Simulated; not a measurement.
# AlSb: energies, forces and stress near the listed structure

How do energy, forces, pressure and gap of AlSb change under distortions along a subgroup's directions, other functionals? Each case is one self-consistent run.

Method: DFT r2SCAN, scalar-relativistic, plane waves, PAW.

## Step 1: The structure to begin with

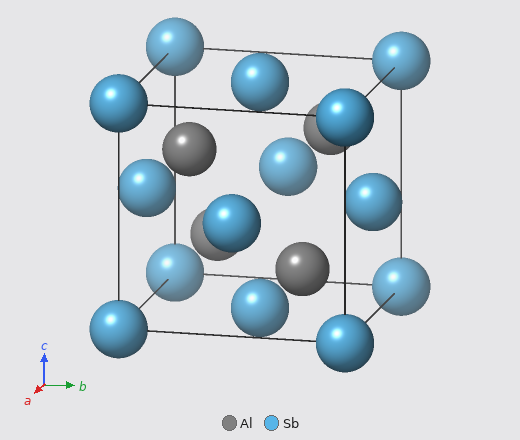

Start, viewed slightly off an axis; aluminium grey, antimony blue. Atoms on the faces are drawn again on the opposite ones. The cell drawn here is the conventional one, which holds 4 of the cells typed in the input.

Structure file:

```xyz
2
Lattice="0.0000 3.0630 3.0630 3.0630 0.0000 3.0630 3.0630 3.0630 0.0000" Properties=species:S:1:pos:R:3 pbc="T T T"
Al    4.5945    4.5945    4.5945
Sb    0.0000    0.0000    0.0000
```

The structure comes from the Crystallography Open Database.

## Step 2: Quick check of gap, pressure and forces

File input.yaml:

```yaml
crystal:
  lattice:
    - [0.0, 3.063, 3.063]
    - [3.063, 0.0, 3.063]
    - [3.063, 3.063, 0.0]
  atoms:
    - { symbol: Al, position: [0.75, 0.75, 0.75] }
    - { symbol: Sb, position: [0.0, 0.0, 0.0] }
basis:
  ecutwfc: 500
kpoints:
  mp_grid: { grid: [6, 6, 6] }
hamiltonian:
  xc: r2scan
scf:
  occupations: { method: gaussian, width: 0.1 }
output:
  forces: true
  stress: true
  eigenvalues: true
```

Started as:

```bash
dft run input.yaml --threads 1 --pin off --max-ram 3584MiB --backend cpu --events-out ev --progress --plain --runs-dir out
```

Log (excerpt; [...] marks lines left out):

```text
Warning: RAYON_NUM_THREADS=1 ignored (pool sized by the plan → 1); use --threads N
[...]
Pseudopotentials: kind: paw
Pseudopotential: Al, paw, valence charge 3, recommended cutoff 500 eV (meta_gga), Al.paw
Pseudopotential: Sb, paw, valence charge 15, recommended cutoff 500 eV (meta_gga), Sb.paw
Functional definition: r2SCAN
[...]
Crystal: 2 atoms, lattice volume = 57.474 Å³
Basis set: ecut = 500 eV, 1459 PW (Γ), exchange–correlation on 128×128×128 points (64 copies of the dense FFT grid, shifted against one another)
Bands: 13, of which v1, the nominal top of the filled ones, is band 9 counted from 1 (8 counted from 0)
Symmetry: 24 space group operations
Space group: F-43m (ITA 216), of the structure as read, at distance tolerance 3.9e-5 Å
k-points: 16 of 216 (time reversal used)
[...]
SCF iter   1: F=—  HF=-7040.038986 eV  |F-HF|=—  |Δ(HF+E_count)|=         —  Δρ=3.65e-3  dr2=6.90e-3  dr2_τ=6.62e-3  ethr=1.77e-3  ⟨swp⟩=5.8  Hψ=1367  notcnv=0
[...]
SCF iter   6: F=-7040.057344 eV  HF=-7040.057343 eV  |F-HF|=2.58e-9  |Δ(HF+E_count)|=   4.67e-8  Δρ=6.57e-6  dr2=1.93e-8  dr2_τ=1.86e-10  ethr=5.56e-10  ⟨swp⟩=6.6  Hψ=1021  notcnv=0
[...]
SCF converged after 6 iterations
Free energy (F): -7040.057344 eV
[...]
E sigma→0 (E₀):  -7040.057344 eV
Fermi energy:    6.882659 eV
[...]
--- Forces (eV/Å), atoms counted from 1 ---
  atom   1  Al     0.00000000    -0.00000000     0.00000000
  atom   2  Sb    -0.00000000     0.00000000     0.00000000
[...]
--- Stress (GPa, compression-positive) ---
        1.489075       0.000000      -0.000000
       -0.000000       1.489075       0.000000
       -0.000000       0.000000       1.489075
  P = ⅓ Tr σ = 1.4891 GPa (14.891 kbar)
--- Band table (eV; the first three rows and the last of 16) ---
  k-point 0: bands = ["-22.7216", "-22.7216", "-22.7216", "-22.6934", "-22.6934", "-5.0458", "6.1419", "6.1419", "6.1419", "8.3882", "9.5543", "9.5543", "9.5543"]
[...]
```

Wall time 1.9 s (1 thread of Intel Xeon 6975P-C (Granite Rapids), shared host); peak memory 0.5 GiB.

The probe gives pressure 1.5 GPa, largest force 0.00 eV/Å, gap on this mesh 1.48 eV. The gap decides the next run's mesh: 8×8×8 points and a smearing of 0.02 eV.

## Step 3: Reference: the cell as listed

input.yaml, as its differences from that of step 2:

```diff
@@ -11,3 +11,3 @@
 kpoints:
-  mp_grid: { grid: [6, 6, 6] }
+  mp_grid: { grid: [8, 8, 8] }
 hamiltonian:
@@ -15,3 +15,3 @@
 scf:
-  occupations: { method: gaussian, width: 0.1 }
+  occupations: { method: gaussian, width: 0.02 }
 output:
@@ -20 +20,6 @@
   eigenvalues: true
+  populations: true
+  write_density: true
+  write_potential: true
+  elf: true
+  volumetric_format: npy
```

Started as:

```bash
dft run input.yaml --threads 1 --pin off --max-ram 3584MiB --backend cpu --events-out ev --progress --plain --runs-dir out
```

Log (excerpt; [...] marks lines left out):

```text
Warning: RAYON_NUM_THREADS=1 ignored (pool sized by the plan → 1); use --threads N
[...]
[... 4 set-up lines as earlier in the session ...]
[...]
Crystal: 2 atoms, lattice volume = 57.474 Å³
Basis set: ecut = 500 eV, 1459 PW (Γ), exchange–correlation on 128×128×128 points (64 copies of the dense FFT grid, shifted against one another)
Bands: 13, of which v1, the nominal top of the filled ones, is band 9 counted from 1 (8 counted from 0)
[... 2 set-up lines as earlier in the session ...]
k-points: 29 of 512 (time reversal used)
[...]
SCF iter   6: F=-7040.068403 eV  HF=-7040.068403 eV  |F-HF|=5.48e-10  |Δ(HF+E_count)|=   7.39e-8  Δρ=6.83e-6  dr2=2.06e-8  dr2_τ=2.38e-10  ethr=5.56e-10  ⟨swp⟩=10.1  Hψ=2797  notcnv=0
[...]
SCF converged after 6 iterations
Free energy (F): -7040.068403 eV
[...]
E sigma→0 (E₀):  -7040.068403 eV
Fermi energy:    6.880158 eV
[...]
--- Forces (eV/Å), atoms counted from 1 ---
  atom   1  Al     0.00000000    -0.00000000     0.00000000
  atom   2  Sb    -0.00000000     0.00000000     0.00000000
[...]
--- Stress (GPa, compression-positive) ---
        1.473586       0.000000      -0.000000
        0.000000       1.473586       0.000000
        0.000000       0.000000       1.473586
  P = ⅓ Tr σ = 1.4736 GPa (14.736 kbar)
--- Band table (eV; the first three rows and the last of 29) ---
  k-point 0: bands = ["-22.7309", "-22.7309", "-22.7309", "-22.7028", "-22.7028", "-5.0501", "6.1384", "6.1384", "6.1384", "8.3844", "9.5522", "9.5522", "9.5522"]
[...]
--- Löwdin populations: 2 sites ---
  site symbol       q [e]
     0     Al      2.9206
     1     Sb     15.0221
  spilling = 0.003180 (of n_electrons = 18.000000)
```

Run time: 3.6 s. Hardware: 1 thread of Intel Xeon 6975P-C (Granite Rapids), shared host; peak memory 0.52 GiB.

Site by site:

| atom | Löwdin electrons |
| --- | --- |
| Al1 | 2.92 |
| Sb2 | 15.02 |

Axes a, b and c in the maps are those of the conventional cell.

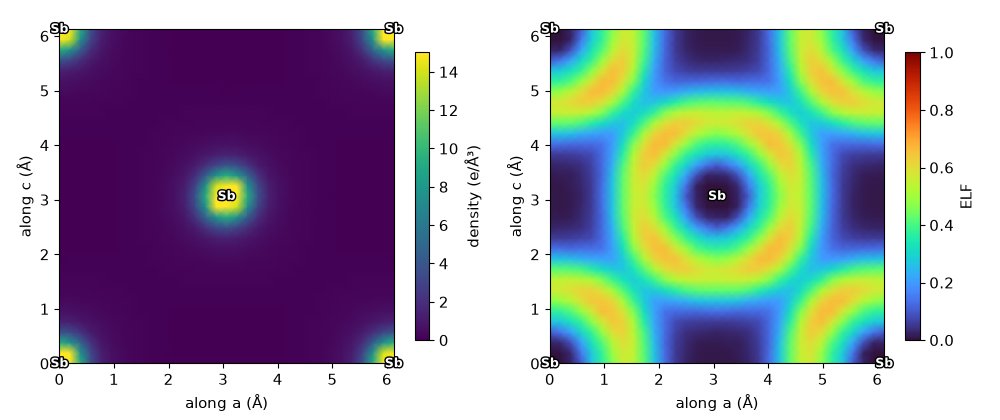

Density (left) and ELF (right) in the ac plane at y = 0.000 (fractional), which holds Sb. Only atoms in the plane are labelled; the density scale stops at 15.01 e/Å³. Both are smooth PAW fields of the valence electrons: close to the nuclei they are not physical.

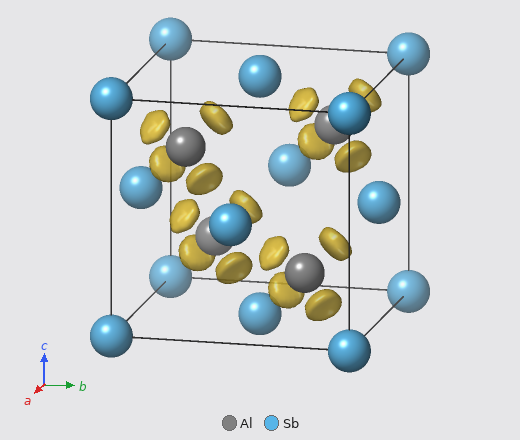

Surface of ELF = 0.85, a little under the main maxima, drawn in one cell.

Maxima of ELF outside the ion cores: 0.91 on the Al–Sb line, 1.0 Å from Al.

## Step 4: A distortion that keeps the symmetry

The change: strain xx, yy, zz, yz, xz, xy = +0.1, +0.1, +0.1, +0.0, +0.0, +0.0 %.

File input.yaml:

```yaml
crystal:
  lattice:
    - [0.0, 3.06465402, 3.06465402]
    - [3.06465402, 0.0, 3.06465402]
    - [3.06465402, 3.06465402, 0.0]
  atoms:
    - { symbol: Al, position: [0.75, 0.75, 0.75] }
    - { symbol: Sb, position: [0.0, 0.0, 0.0] }
basis:
  ecutwfc: 500
kpoints:
  mp_grid: { grid: [8, 8, 8] }
hamiltonian:
  xc: r2scan
scf:
  occupations: { method: gaussian, width: 0.02 }
output:
  forces: true
  stress: true
  eigenvalues: true
```

Started as:

```bash
dft run input.yaml --threads 1 --pin off --max-ram 3584MiB --backend cpu --events-out ev --progress --plain --runs-dir out
```

Log (excerpt; [...] marks lines left out):

```text
Warning: RAYON_NUM_THREADS=1 ignored (pool sized by the plan → 1); use --threads N
[...]
[... 4 set-up lines as earlier in the session ...]
[...]
Crystal: 2 atoms, lattice volume = 57.567 Å³
Basis set: ecut = 500 eV, 1459 PW (Γ), exchange–correlation on 128×128×128 points (64 copies of the dense FFT grid, shifted against one another)
Bands: 13, of which v1, the nominal top of the filled ones, is band 9 counted from 1 (8 counted from 0)
[... 2 set-up lines as earlier in the session ...]
k-points: 29 of 512 (time reversal used)
[...]
SCF iter   1: F=—  HF=-7040.051414 eV  |F-HF|=—  |Δ(HF+E_count)|=         —  Δρ=3.60e-3  dr2=6.76e-3  dr2_τ=6.51e-3  ethr=1.77e-3  ⟨swp⟩=6.6  Hψ=2637  notcnv=0
[...]
SCF iter   6: F=-7040.069230 eV  HF=-7040.069230 eV  |F-HF|=1.30e-9  |Δ(HF+E_count)|=   7.45e-8  Δρ=6.77e-6  dr2=2.06e-8  dr2_τ=2.44e-10  ethr=5.56e-10  ⟨swp⟩=6.2  Hψ=1787  notcnv=0
[...]
SCF converged after 6 iterations
Free energy (F): -7040.069230 eV
[...]
E sigma→0 (E₀):  -7040.069230 eV
Fermi energy:    6.863557 eV
[...]
--- Forces (eV/Å), atoms counted from 1 ---
  atom   1  Al     0.00000000     0.00000000     0.00000000
  atom   2  Sb    -0.00000000     0.00000000     0.00000000
[...]
--- Stress (GPa, compression-positive) ---
        1.373418      -0.000000       0.000000
        0.000000       1.373418       0.000000
       -0.000000       0.000000       1.373418
  P = ⅓ Tr σ = 1.3734 GPa (13.734 kbar)
--- Band table (eV; the first three rows and the last of 29) ---
  k-point 0: bands = ["-22.7477", "-22.7477", "-22.7477", "-22.7196", "-22.7196", "-5.0584", "6.1204", "6.1204", "6.1204", "8.3525", "9.5330", "9.5330", "9.5330"]
[...]
```

Run time: 2.8 s. Hardware: 1 thread of Intel Xeon 6975P-C (Granite Rapids), shared host; peak memory 0.52 GiB.

## Step 5: Again, with ecutrho_ratio 12, dispersion d3bj

input.yaml, as its differences from that of step 4:

```diff
@@ -10,2 +10,3 @@
   ecutwfc: 500
+  ecutrho_ratio: 12
 kpoints:
@@ -14,2 +15,3 @@
   xc: r2scan
+  dispersion: d3bj
 scf:
@@ -18,3 +20,3 @@
   forces: true
+  eigenvalues: true
   stress: true
-  eigenvalues: true
```

Started as:

```bash
dft run input.yaml --threads 1 --pin off --max-ram 3584MiB --backend cpu --events-out ev --progress --plain --runs-dir out
```

Log:

```text
Warning: the engine holds no damping parameters fitted to this dispersion correction and functional, so the run takes those fitted to r2scan beside the three-body term, which d3bj leaves out (hamiltonian.dispersion, under Limitations)
Warning: RAYON_NUM_THREADS=1 ignored (pool sized by the plan → 1); use --threads N
Engine: dft, x86_64-unknown-linux-gnu
[... 4 set-up lines as earlier in the session ...]
  parameter k0 = 0.174
  parameter k1 = 0.065
  parameter a1 = 4.9479
  exchange = r2scan_x(k0 = k0, k1 = k1, a1 = a1)
  correlation = r2scan_c
Crystal: 2 atoms, lattice volume = 57.567 Å³
Basis set: ecut = 500 eV, 1459 PW (Γ), exchange–correlation on 240×240×240 points (64 copies of the dense FFT grid, shifted against one another)
Bands: 13, of which v1, the nominal top of the filled ones, is band 9 counted from 1 (8 counted from 0)
[... 2 set-up lines as earlier in the session ...]
k-points: 29 of 512 (time reversal used)
Non-local potential: Al, projectors of the file, l = 0: 2, l = 1: 2, l = 2: 1
Non-local potential: Sb, projectors of the file, l = 0: 2, l = 1: 2, l = 2: 2, l = 3: 2
PAW form: soft (Blöchl's): semilocal exchange-correlation on the pseudo side does not see the compensation charge
PAW frozen core: Al, regenerated for the run's functional (the file was generated under x = pbe(κ = 0.804, μ = 0.2195149727645171), c = pbe(β = 0.06672455060314922))
PAW frozen core: Sb, regenerated for the run's functional (the file was generated under x = pbe(κ = 0.804, μ = 0.2195149727645171), c = pbe(β = 0.06672455060314922))
PAW one-centre angular grid: Al, 302 points (default); XC on 160 Gauss nodes
PAW one-centre angular grid: Sb, 590 points (default); XC on 160 Gauss nodes
Initial density: superposition of atomic densities (neutral atoms: chi_scale 0, normalization atom), corrected by the library's trained network
Initial wavefunctions: pseudopotential atomic-orbital guess
Functional: x = r2scan, c = r2scan; τ floored in thin density (d = 2e-4 eV/Å³)
SCF iter   1: F=—  HF=-7040.359088 eV  |F-HF|=—  |Δ(HF+E_count)|=         —  Δρ=3.59e-3  dr2=6.75e-3  dr2_τ=6.51e-3  ethr=1.77e-3  ⟨swp⟩=6.5  Hψ=2605  notcnv=0
preconditioner: auto → none  [insulator: Δε(μ)=1.447 eV  Ē_g=9.258 eV  σ=0.020 eV  W_gap=1.00  n_scr=14 (ndim 8)  ℏωp=13.8 eV  f_vac=0.014  D(μ)=0.00/eV (n_scr^D=0)  ε∞_Penn≈3.2]
SCF iter   2: F=—  HF=-7040.376762 eV  |F-HF|=—  |Δ(HF+E_count)|=   1.77e-2  Δρ=1.43e-3  dr2=1.04e-3  dr2_τ=1.09e-5  ethr=3.75e-5  ⟨swp⟩=2.6  Hψ=998  notcnv=0
SCF iter   3: F=—  HF=-7040.376879 eV  |F-HF|=—  |Δ(HF+E_count)|=   1.17e-4  Δρ=6.49e-4  dr2=1.15e-4  dr2_τ=4.14e-6  ethr=5.78e-6  ⟨swp⟩=2.0  Hψ=754  notcnv=0
SCF iter   4: F=—  HF=-7040.376878 eV  |F-HF|=—  |Δ(HF+E_count)|=   1.29e-6  Δρ=1.68e-4  dr2=7.86e-6  dr2_τ=1.76e-7  ethr=6.41e-7  ⟨swp⟩=3.0  Hψ=638  notcnv=0
SCF iter   5: F=—  HF=-7040.376880 eV  |F-HF|=—  |Δ(HF+E_count)|=   1.49e-6  Δρ=2.55e-5  dr2=4.41e-7  dr2_τ=1.86e-8  ethr=4.37e-8  ⟨swp⟩=2.1  Hψ=616  notcnv=0
SCF iter   6: F=-7040.376879 eV  HF=-7040.376879 eV  |F-HF|=1.42e-9  |Δ(HF+E_count)|=   7.73e-8  Δρ=6.80e-6  dr2=2.09e-8  dr2_τ=2.48e-10  ethr=5.56e-10  ⟨swp⟩=6.1  Hψ=1782  notcnv=0
SCF 1 converged in 6 iterations: F = -7040.376879 eV  dr2 = 2.09e-8
SCF converged after 6 iterations
Free energy (F): -7040.376879 eV
Harris-Foulkes:  -7040.376879 eV  (|F-HF|=1.42e-9)
Internal energy: -7040.376879 eV  (E = F + TS)
E sigma→0 (E₀):  -7040.376879 eV
Fermi energy:    6.863557 eV
--- Per-component energies (eV) ---
  E_band       = -214.822275
  E_kinetic    = 229.650751
  E_local      = -1937.836358  (includes V_loc(G=0)·N_el)
  E_nonlocal   = 374.422329
  E_hartree    = 879.006193
  E_xc         = -163.574339
  E_vxc        = -132.961632  (∫ρ·V_xc dr)
  E_paw        = -5077.166140  (= ΣΔE_a)
  E_vpaw       = -514.121235  (= ΣTr[D̂ρ^β])
  E_aug_tail   = 0.000000  (compensation charges beyond the density's cutoff)
  E_vtau       = 8.008780  (kinetic-family band-sum trace: ∫τ·v_τ [+ j·A + Jᵃ·Aᵃ] dr)
  E_ewald      = -1345.017595
  E_disp       = -0.307649  (pairwise vdW)
  E_core_change = 0.445929  (= ΣΔE_core)
  E_smearing   = -0.000000  (= −TS)
  E_closure    = -0.000000  (closes the sum)
  Σ components = -7040.376879   (vs F -7040.376879, Δ=0.00e0)
--- Forces (eV/Å), atoms counted from 1 ---
  atom   1  Al     0.00000000    -0.00000000    -0.00000000
  atom   2  Sb    -0.00000000     0.00000000    -0.00000000
  max |Σ_I F_I| component: 1.85e-17 eV/Å
--- Stress (GPa, compression-positive) ---
        0.521767       0.000000      -0.000000
        0.000000       0.521767       0.000000
       -0.000000       0.000000       0.521767
  P = ⅓ Tr σ = 0.5218 GPa (5.218 kbar)
--- Band table (eV; the first three rows and the last of 29) ---
  k-point 0: bands = ["-22.7477", "-22.7477", "-22.7477", "-22.7197", "-22.7197", "-5.0584", "6.1204", "6.1204", "6.1204", "8.3525", "9.5330", "9.5330", "9.5330"]
  k-point 1: bands = ["-22.7475", "-22.7471", "-22.7471", "-22.7196", "-22.7196", "-4.9056", "4.7082", "5.9244", "5.9244", "8.7013", "9.8356", "9.8356", "10.3483"]
  k-point 2: bands = ["-22.7471", "-22.7458", "-22.7458", "-22.7193", "-22.7193", "-4.4754", "2.7422", "5.5541", "5.5541", "8.3270", "10.2546", "10.2546", "12.3319"]
  k-point 28: bands = ["-22.7467", "-22.7443", "-22.7402", "-22.7205", "-22.7177", "-2.8919", "0.6832", "2.9297", "3.2692", "10.4102", "11.0146", "11.2025", "11.3355"]
```

It took 5.9 s on 1 thread of Intel Xeon 6975P-C (Granite Rapids), shared host; peak memory 1.3 GiB.

| run | ending | energy change | pressure (GPa) | gap (eV) | force (eV/Å) | cycles | time |
| --- | --- | --- | --- | --- | --- | --- | --- |
| step 4 | converged | 0 | 1.4 | 1.49 | 0.00 | 6 | 2.8 s |
| variant | converged | -153.8 meV/atom (with the dispersion term) | 0.5 | 1.49 | 0.00 | 6 | 5.9 s |

Changing the numerical grids and dispersion term moves the energy by -153.8 meV/atom, and the pressure goes from 1.4 to 0.5 GPa. Cost: the same number of cycles, 5.9 s against 2.8 s.

## Step 6: Another functional, on a distorted cell: PBE

What differs from the listed cell: strain xx, yy, zz, yz, xz, xy = +3.6, +3.6, +3.6, +0.0, +0.0, +0.0 %.

File input.yaml:

```yaml
crystal:
  lattice:
    - [0.0, 3.17271666, 3.17271666]
    - [3.17271666, 0.0, 3.17271666]
    - [3.17271666, 3.17271666, 0.0]
  atoms:
    - { symbol: Al, position: [0.75, 0.75, 0.75] }
    - { symbol: Sb, position: [0.0, 0.0, 0.0] }
basis:
  ecutwfc: 420
kpoints:
  mp_grid: { grid: [8, 8, 8] }
hamiltonian:
  xc: pbe
scf:
  occupations: { method: gaussian, width: 0.02 }
output:
  forces: true
  stress: true
  eigenvalues: true
```

Started as:

```bash
dft run input.yaml --threads 1 --pin off --max-ram 3584MiB --backend cpu --events-out ev --progress --plain --runs-dir out
```

Log (excerpt; [...] marks lines left out):

```text
Warning: RAYON_NUM_THREADS=1 ignored (pool sized by the plan → 1); use --threads N
[...]
[... 1 set-up line as earlier in the session ...]
Pseudopotential: Al, paw, valence charge 3, recommended cutoff 420 eV (normal), Al.paw
Pseudopotential: Sb, paw, valence charge 15, recommended cutoff 420 eV (normal), Sb.paw
Functional definition: PBE
[...]
Crystal: 2 atoms, lattice volume = 63.874 Å³
Basis set: ecut = 420 eV, 1243 PW (Γ), exchange–correlation on 60×60×60 points (8 copies of the dense FFT grid, shifted against one another)
Bands: 13, of which v1, the nominal top of the filled ones, is band 9 counted from 1 (8 counted from 0)
[... 1 set-up line as earlier in the session ...]
Space group: F-43m (ITA 216), of the structure as read, at distance tolerance 4.0e-5 Å
k-points: 29 of 512 (time reversal used)
[...]
SCF iter   1: F=—  HF=-7022.308933 eV  |F-HF|=—  |Δ(HF+E_count)|=         —  Δρ=1.91e-3  dr2=5.06e-3  ethr=1.77e-3  ⟨swp⟩=6.8  Hψ=2588  notcnv=0
[...]
SCF iter   6: F=-7022.306957 eV  HF=-7022.306957 eV  |F-HF|=3.61e-9  |Δ(HF+E_count)|=   2.42e-9  Δρ=1.65e-6  dr2=1.26e-9  ethr=1.61e-10  ⟨swp⟩=2.9  Hψ=1314  notcnv=0
[...]
SCF converged after 6 iterations
Free energy (F): -7022.306957 eV
[...]
E sigma→0 (E₀):  -7022.306957 eV
Fermi energy:    5.614908 eV
[...]
--- Forces (eV/Å), atoms counted from 1 ---
  atom   1  Al     0.00000000    -0.00000000     0.00000000
  atom   2  Sb    -0.00000000     0.00000000     0.00000000
[...]
--- Stress (GPa, compression-positive) ---
       -2.495836      -0.000000      -0.000000
       -0.000000      -2.495836       0.000000
       -0.000000       0.000000      -2.495836
  P = ⅓ Tr σ = -2.4958 GPa (-24.958 kbar)
--- Band table (eV; the first three rows and the last of 29) ---
  k-point 0: bands = ["-22.9327", "-22.9327", "-22.9327", "-22.9187", "-22.9187", "-4.9991", "5.1892", "5.1892", "5.1892", "6.0401", "8.2415", "8.2415", "8.2415"]
[...]
```

Wall time 1.2 s (1 thread of Intel Xeon 6975P-C (Granite Rapids), shared host); peak memory 0.38 GiB.

## Step 7: Again, with xc revpbe, mixing.algorithm anderson, mixing.beta 0.05, mixing.ndim 16, ecutwfc left to its default

input.yaml, as its differences from that of step 6:

```diff
@@ -8,4 +8,2 @@
     - { symbol: Sb, position: [0.0, 0.0, 0.0] }
-basis:
-  ecutwfc: 420
 kpoints:
@@ -13,8 +11,9 @@
 hamiltonian:
-  xc: pbe
+  xc: revpbe
 scf:
   occupations: { method: gaussian, width: 0.02 }
+  mixing: { algorithm: anderson, beta: 0.05, ndim: 16 }
 output:
   forces: true
+  eigenvalues: true
   stress: true
-  eigenvalues: true
```

Started as:

```bash
dft run input.yaml --threads 1 --pin off --max-ram 3584MiB --backend cpu --events-out ev --progress --plain --runs-dir out
```

Log (excerpt; [...] marks lines left out):

```text
Warning: RAYON_NUM_THREADS=1 ignored (pool sized by the plan → 1); use --threads N
[...]
[... 3 set-up lines as earlier in the session ...]
Functional definition: revPBE
[...]
Crystal: 2 atoms, lattice volume = 63.874 Å³
Basis set: ecut = 420 eV, 1243 PW (Γ), exchange–correlation on 60×60×60 points (8 copies of the dense FFT grid, shifted against one another)
Bands: 13, of which v1, the nominal top of the filled ones, is band 9 counted from 1 (8 counted from 0)
[... 2 set-up lines as earlier in the session ...]
k-points: 29 of 512 (time reversal used)
[...]
SCF converged after 10 iterations
Stability not checked: this state was not tested for a lower state beside it, because the mixer in use, unlike msr1, does not test its closes by its own steps (another_mixer; see scf.mixing.algorithm and scf.lower_state_search)
Free energy (F): -7030.664021 eV
[...]
E sigma→0 (E₀):  -7030.664021 eV
Fermi energy:    5.728327 eV
[...]
--- Forces (eV/Å), atoms counted from 1 ---
  atom   1  Al     0.00000000    -0.00000000    -0.00000000
  atom   2  Sb    -0.00000000     0.00000000    -0.00000000
[...]
--- Stress (GPa, compression-positive) ---
       -1.679855      -0.000000      -0.000000
       -0.000000      -1.679855       0.000000
       -0.000000       0.000000      -1.679855
  P = ⅓ Tr σ = -1.6799 GPa (-16.799 kbar)
--- Band table (eV; the first three rows and the last of 29) ---
  k-point 0: bands = ["-22.8694", "-22.8694", "-22.8694", "-22.8557", "-22.8557", "-4.9039", "5.2603", "5.2603", "5.2603", "6.1959", "8.3218", "8.3218", "8.3218"]
[...]
```

It took 1.7 s on 1 thread of Intel Xeon 6975P-C (Granite Rapids), shared host; peak memory 0.39 GiB.

| run | ending | energy change | pressure (GPa) | gap (eV) | force (eV/Å) | cycles | time |
| --- | --- | --- | --- | --- | --- | --- | --- |
| step 6 | converged | - | -2.5 | 0.85 | 0.00 | 6 | 1.2 s |
| variant | converged | not comparable | -1.7 | 0.94 | 0.00 | 10 | 1.7 s |

After a change of functional the difference of the totals has no physical meaning; the pressure goes from -2.5 to -1.7 GPa and the gap on the mesh goes from 0.85 to 0.94 eV. At this fixed cell a higher pressure means that this functional prefers a larger volume than the reference, as the revised PBE forms tend to. Cost: 10 SCF cycles against 6, 1.7 s against 1.2 s.

## Step 8: Results

| step | case | energy (meV/atom) | pressure (GPa) | largest force (eV/Å) | gap on the mesh (eV) |
| --- | --- | --- | --- | --- | --- |
|  | listed cell | 0 | 1.5 | 0.00 | 1.48 |
| 4 | a distortion that keeps the symmetry | -0.4 | 1.4 | 0.00 | 1.49 |
| 6 | another functional, on a distorted cell: PBE | n/a | -2.5 | 0.00 | 0.85 |

Energies are counted from the listed cell, with the smearing taken to zero. Other atoms or functionals have another zero of energy (n/a). 

At the listed geometry the pressure is 1.5 GPa and the largest force 0.00 eV/Å: not this functional's equilibrium. The lowest comparable point ties with the listed cell within 3 meV/atom. Spin-orbit coupling is left out, which matters for the bands of Sb.
